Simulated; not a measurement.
# CuAu: a changed input and its effect

System: CuAu (2 atoms in the cell).
Method of run A: Kohn-Sham DFT of a periodic cell, PBEsol, all-electron LAPW, scalar-relativistic, no spin polarisation.

The structure derives from an entry of the Crystallography Open Database. Text and figures count atoms from 1; the logs count them from 0 in places.

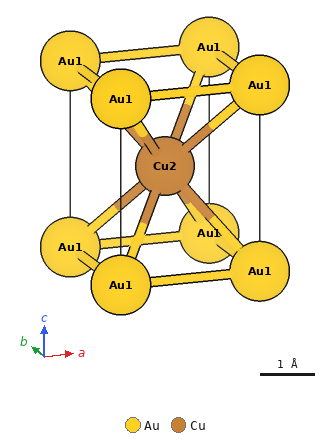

The structure as given in the input (ball-and-stick view of the cell of the calculation, seen slightly off an axis; atoms are numbered from 1 in the order of the input). An atom can appear more than once, as a periodic image.

**Input file, run A**
```yaml
crystal:
  lattice:
    - [2.7727616977, 0.0, 0.0]
    - [0.0, 2.7727616977, 0.0]
    - [0.0, 0.0, 3.6351965976]
  atoms:
    - { symbol: Au, position: [0.0, 0.0, 0.0] }
    - { symbol: Cu, position: [0.5, 0.5, 0.5] }
kpoints:
  mp_grid: { grid: [9, 9, 7] }
scf:
  occupations: { method: fermi_dirac, width: 0.05 }
hamiltonian:
  xc: pbesol
  pseudopotentials: { kind: all_electron, lapw: { basis_error: 0.0005 } }
output:
  forces: true
  stress: true
  eigenvalues: true
```

Command:
```bash
dft run input.yaml --threads 1 --pin off --max-ram 3072MiB --backend cpu --events-out ev --progress --plain --runs-dir out
```

Hardware: 1 thread of Arm Neoverse V2, 24 GiB of memory available, shared host.

**Output, shortened to warnings, some set-up lines, iterations and results (run A)**
```
Basis set: ecut = 301.3707369317335 eV, 343 PW (Γ), exchange–correlation at level 2
Symmetry: 16 space group operations
k-points: 60 of 567
Initial density: superposition of atomic densities (chi_scale 0.1, normalization cell, long waves kept (reshape's long-wave potential 0.00 eV rms))
[...]
SCF iter   1: F=—  HF=-562081.781069 eV  |F-HF|=—  |Δ(HF+E_count)|=         —  Δρ=3.66e-2  dr2=2.02e-1  ethr=3.26e-4  ⟨swp⟩=2.9  Hψ=14701  notcnv=0
SCF iter   2: F=—  HF=-562082.116717 eV  |F-HF|=—  |Δ(HF+E_count)|=   3.36e-1  Δρ=2.70e-2  dr2=3.81e-1  ethr=3.26e-4  ⟨swp⟩=3.0  Hψ=7423  notcnv=0
SCF iter   3: F=—  HF=-562080.720264 eV  |F-HF|=—  |Δ(HF+E_count)|=    1.40e0  Δρ=1.06e-2  dr2=2.59e-2  ethr=3.26e-4  ⟨swp⟩=3.0  Hψ=6764  notcnv=0
SCF iter   4: F=—  HF=-562080.705419 eV  |F-HF|=—  |Δ(HF+E_count)|=         —  Δρ=7.97e-3  dr2=2.02e-2  ethr=4.18e-5  ⟨swp⟩=2.0  Hψ=6548  notcnv=0
SCF iter   5: F=—  HF=-562080.700694 eV  |F-HF|=—  |Δ(HF+E_count)|=   4.73e-3  Δρ=3.96e-3  dr2=5.39e-3  ethr=3.26e-5  ⟨swp⟩=2.0  Hψ=6512  notcnv=0
SCF iter   6: F=—  HF=-562080.701121 eV  |F-HF|=—  |Δ(HF+E_count)|=   4.27e-4  Δρ=1.71e-3  dr2=1.62e-3  ethr=8.69e-6  ⟨swp⟩=2.0  Hψ=6545  notcnv=0
SCF iter   7: F=—  HF=-562080.700646 eV  |F-HF|=—  |Δ(HF+E_count)|=   4.74e-4  Δρ=3.71e-4  dr2=6.78e-5  ethr=1.09e-7  ⟨swp⟩=2.0  Hψ=11174  notcnv=0
SCF iter   8: F=—  HF=-562080.700611 eV  |F-HF|=—  |Δ(HF+E_count)|=   3.55e-5  Δρ=2.13e-4  dr2=1.23e-5  ethr=1.09e-7  ⟨swp⟩=2.0  Hψ=6547  notcnv=0
SCF iter   9: F=—  HF=-562080.700611 eV  |F-HF|=—  |Δ(HF+E_count)|=   4.55e-8  Δρ=1.25e-4  dr2=8.91e-6  ethr=1.98e-8  ⟨swp⟩=2.0  Hψ=6547  notcnv=0
SCF iter  10: F=—  HF=-562080.700606 eV  |F-HF|=—  |Δ(HF+E_count)|=   4.76e-6  Δρ=3.21e-5  dr2=5.59e-7  ethr=1.44e-8  ⟨swp⟩=2.0  Hψ=6547  notcnv=0
SCF iter  11: F=—  HF=-562080.700606 eV  |F-HF|=—  |Δ(HF+E_count)|=   1.18e-7  Δρ=1.01e-5  dr2=3.37e-8  ethr=9.01e-10  ⟨swp⟩=2.0  Hψ=6547  notcnv=0
SCF iter  12: F=-562080.700606 eV  HF=-562080.700606 eV  |F-HF|=2.90e-8  |Δ(HF+E_count)|=   2.22e-8  Δρ=3.48e-6  dr2=4.87e-9  ethr=5.43e-11  ⟨swp⟩=2.0  Hψ=6547  notcnv=0
SCF 1 converged in 12 iterations: F = -562080.700606 eV  dr2 = 4.87e-9
SCF converged after 12 iterations
Free energy (F): -562080.700606 eV
Harris-Foulkes:  -562080.700606 eV  (|F-HF|=2.90e-8)
Internal energy: -562080.696984 eV  (E = F + TS)
E sigma→0 (E₀):  -562080.698795 eV
Entropy (-TS):   -0.003622 eV (-1.811 meV/atom)
Fermi energy:    22.513216 eV
--- Per-component energies (eV) ---
  E_band       = -4223.058181
  E_kinetic    = 635071.082334
  E_xc         = -11575.683623
  E_electrostatic = -1185576.095694  (all electrons and nuclei)
  E_smearing   = -0.003622  (= −TS)
  E_closure    = 0.000000  (closes the sum)
  E_atoms      = -562072.315016  (free atoms, spherical and without spin; not in F)
  Σ components = -562080.700606   (vs F -562080.700606, Δ=0.00e0)
  Basis errors (estimates in eV, not in F): energy 1.2e-4 per atom: plane waves 9.8e-5 (5.0e-5 summed), levels above the bands 5.0e-159, relativity 4.9e-9, radial functions 2.0e-5, core shells 8.0e-8; eigenvalues (radial functions only) 4.6e-7; not estimated: angular momenta, meshes, grids; target …
--- Forces (eV/Å), atoms counted from 1 ---
  atom   1  Au     0.00000000     0.00000000     0.00000000
  atom   2  Cu     0.00000000    -0.00000000     0.00000000
  max |Σ_I F_I| component: 1.97e-31 eV/Å
--- Stress (GPa, compression-positive) ---
        3.273975       0.000000       0.000000
        0.000000       3.273975       0.000000
        0.000000       0.000000       2.409332
  P = ⅓ Tr σ = 2.9858 GPa (29.858 kbar)
```

For run B the input was changed thus:
```diff
-    - [2.7727616977, 0.0, 0.0]
-    - [0.0, 2.7727616977, 0.0]
-    - [0.0, 0.0, 3.6351965976]
+    - [2.7533711214, 0.0, 0.0]
+    - [0.0, 2.7533711214, 0.0]
+    - [0.0, 0.0, 3.6097748106]
```

Predict how the results change.

With the same functional and potentials, run B lies 9.2 meV per atom higher. The pressure goes from 2.99 to 7.21 GPa. The volume per atom goes from 13.97 to 13.68 Å³. The cell is scaled evenly with the atoms at fixed fractional positions, so −ΔP/Δ ln V estimates the bulk modulus midway between the two volumes: about 200 GPa. The number of SCF iterations is the same.

**Output, shortened to warnings, some set-up lines, iterations and results (run B)**
```
Basis set: ecut = 306.3207521378789 eV, 343 PW (Γ), exchange–correlation at level 2
Symmetry: 16 space group operations
k-points: 60 of 567
Initial density: superposition of atomic densities (chi_scale 0.1, normalization cell, long waves kept (reshape's long-wave potential 0.00 eV rms))
[...]
SCF iter   1: F=—  HF=-562081.763349 eV  |F-HF|=—  |Δ(HF+E_count)|=         —  Δρ=3.75e-2  dr2=2.07e-1  ethr=3.32e-4  ⟨swp⟩=2.9  Hψ=14699  notcnv=0
SCF iter   2: F=—  HF=-562082.039492 eV  |F-HF|=—  |Δ(HF+E_count)|=   2.76e-1  Δρ=2.75e-2  dr2=3.83e-1  ethr=3.32e-4  ⟨swp⟩=3.0  Hψ=7415  notcnv=0
SCF iter   3: F=—  HF=-562080.705112 eV  |F-HF|=—  |Δ(HF+E_count)|=    1.33e0  Δρ=1.11e-2  dr2=2.59e-2  ethr=3.32e-4  ⟨swp⟩=3.0  Hψ=6765  notcnv=0
SCF iter   4: F=—  HF=-562080.687637 eV  |F-HF|=—  |Δ(HF+E_count)|=         —  Δρ=8.31e-3  dr2=2.22e-2  ethr=4.18e-5  ⟨swp⟩=2.0  Hψ=6546  notcnv=0
SCF iter   5: F=—  HF=-562080.682498 eV  |F-HF|=—  |Δ(HF+E_count)|=   5.14e-3  Δρ=4.14e-3  dr2=5.74e-3  ethr=3.58e-5  ⟨swp⟩=2.0  Hψ=6511  notcnv=0
SCF iter   6: F=—  HF=-562080.682822 eV  |F-HF|=—  |Δ(HF+E_count)|=   3.24e-4  Δρ=1.77e-3  dr2=1.71e-3  ethr=9.27e-6  ⟨swp⟩=2.0  Hψ=6543  notcnv=0
SCF iter   7: F=—  HF=-562080.682310 eV  |F-HF|=—  |Δ(HF+E_count)|=   5.12e-4  Δρ=4.66e-4  dr2=1.21e-4  ethr=1.95e-7  ⟨swp⟩=2.0  Hψ=11172  notcnv=0
SCF iter   8: F=—  HF=-562080.682253 eV  |F-HF|=—  |Δ(HF+E_count)|=   5.63e-5  Δρ=2.35e-4  dr2=1.66e-5  ethr=1.95e-7  ⟨swp⟩=2.0  Hψ=6545  notcnv=0
SCF iter   9: F=—  HF=-562080.682253 eV  |F-HF|=—  |Δ(HF+E_count)|=   3.71e-7  Δρ=1.05e-4  dr2=5.98e-6  ethr=2.68e-8  ⟨swp⟩=2.0  Hψ=6545  notcnv=0
SCF iter  10: F=—  HF=-562080.682251 eV  |F-HF|=—  |Δ(HF+E_count)|=   2.07e-6  Δρ=2.95e-5  dr2=4.21e-7  ethr=9.65e-9  ⟨swp⟩=2.0  Hψ=6545  notcnv=0
SCF iter  11: F=—  HF=-562080.682251 eV  |F-HF|=—  |Δ(HF+E_count)|=   9.49e-8  Δρ=1.10e-5  dr2=3.21e-8  ethr=6.78e-10  ⟨swp⟩=2.0  Hψ=6545  notcnv=0
SCF iter  12: F=-562080.682251 eV  HF=-562080.682251 eV  |F-HF|=1.42e-8  |Δ(HF+E_count)|=   3.18e-8  Δρ=3.65e-6  dr2=3.46e-9  ethr=5.18e-11  ⟨swp⟩=2.0  Hψ=6545  notcnv=0
SCF 1 converged in 12 iterations: F = -562080.682251 eV  dr2 = 3.46e-9
SCF converged after 12 iterations
Free energy (F): -562080.682251 eV
Harris-Foulkes:  -562080.682251 eV  (|F-HF|=1.42e-8)
Internal energy: -562080.678663 eV  (E = F + TS)
E sigma→0 (E₀):  -562080.680457 eV
Entropy (-TS):   -0.003587 eV (-1.794 meV/atom)
Fermi energy:    23.130105 eV
--- Per-component energies (eV) ---
  E_band       = -4189.830491
  E_kinetic    = 635073.328400
  E_xc         = -11576.143181
  E_electrostatic = -1185577.863882  (all electrons and nuclei)
  E_smearing   = -0.003587  (= −TS)
  E_closure    = 0.000000  (closes the sum)
  E_atoms      = -562072.315016  (free atoms, spherical and without spin; not in F)
  Σ components = -562080.682251   (vs F -562080.682251, Δ=0.00e0)
  Basis errors (estimates in eV, not in F): energy 1.2e-4 per atom: plane waves 9.8e-5 (5.0e-5 summed), levels above the bands 1.5e-161, relativity 4.7e-9, radial functions 2.1e-5, core shells 1.0e-7; eigenvalues (radial functions only) 4.7e-7; not estimated: angular momenta, meshes, grids; target …
--- Forces (eV/Å), atoms counted from 1 ---
  atom   1  Au     0.00000000     0.00000000     0.00000000
  atom   2  Cu     0.00000000    -0.00000000    -0.00000000
  max |Σ_I F_I| component: 2.27e-30 eV/Å
--- Stress (GPa, compression-positive) ---
        7.603781      -0.000000      -0.000000
       -0.000000       7.603781      -0.000000
       -0.000000      -0.000000       6.423443
  P = ⅓ Tr σ = 7.2103 GPa (72.103 kbar)
```

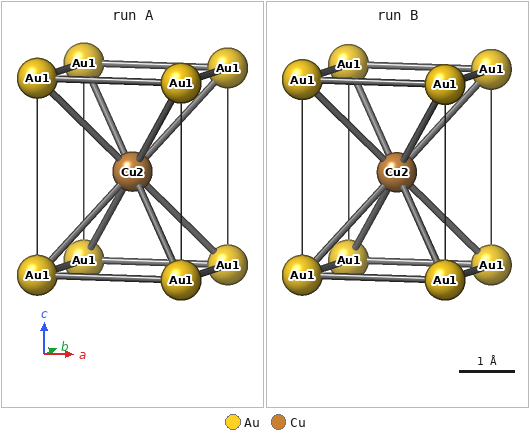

The two input geometries at one scale (ball-and-stick view of the cell of the calculation, seen slightly off an axis). No atom moves by more than 0.005 Å relative to the cell. The drawn cell changes as follows: a = b 2.773 → 2.753 Å (−0.7 %), c 3.635 → 3.610 Å (−0.7 %); the volume changes by −2.1 %. Among the contacts that change: Au1–Au1 2.773 → 2.753 Å, Cu2–Cu2 2.773 → 2.753 Å, Au1–Cu2 2.674 → 2.655 Å.

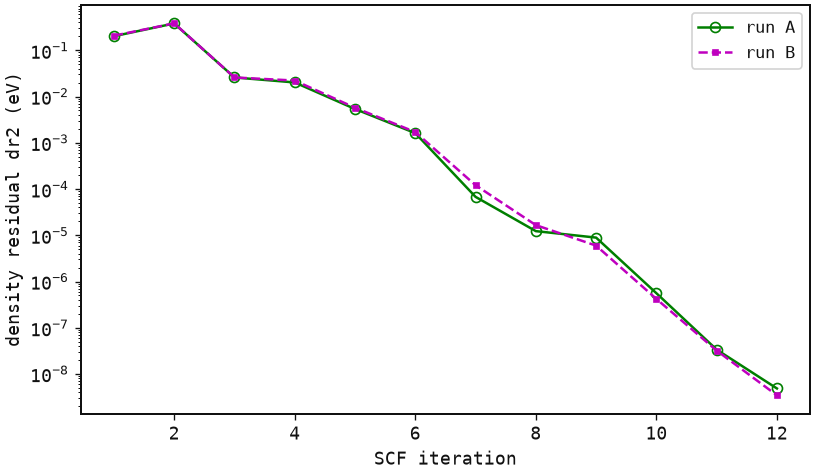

Convergence of the two runs: density residual dr2 against the SCF iteration. Run A takes 12 iterations in all, and run B takes 12.

**The two runs side by side**

| quantity | run A | run B |
| --- | --- | --- |
| outcome | converged | converged |
| free energy per atom (eV) | −281040.3503 | −281040.3411 |
| energy per atom, smearing taken to zero (eV) | −281040.3494 | −281040.3402 |
| gap on the mesh (eV) | 0.00 | 0.00 |
| pressure (GPa) | 2.99 | 7.21 |
| volume per atom (Å³) | 13.97 | 13.68 |
| largest force (eV/Å) | 0.000 | 0.000 |
| SCF iterations | 12 | 12 |
| irreducible k-points | 60 | 60 |
| plane waves at Γ | 343 | 343 |
| wall time (shared host) | 32 s | 29 s |

For both runs: Spin–orbit coupling is left out, which matters for Au. For run B: The cell is under a pressure of 7.2 GPa at this level, so it is not at its volume of zero pressure.
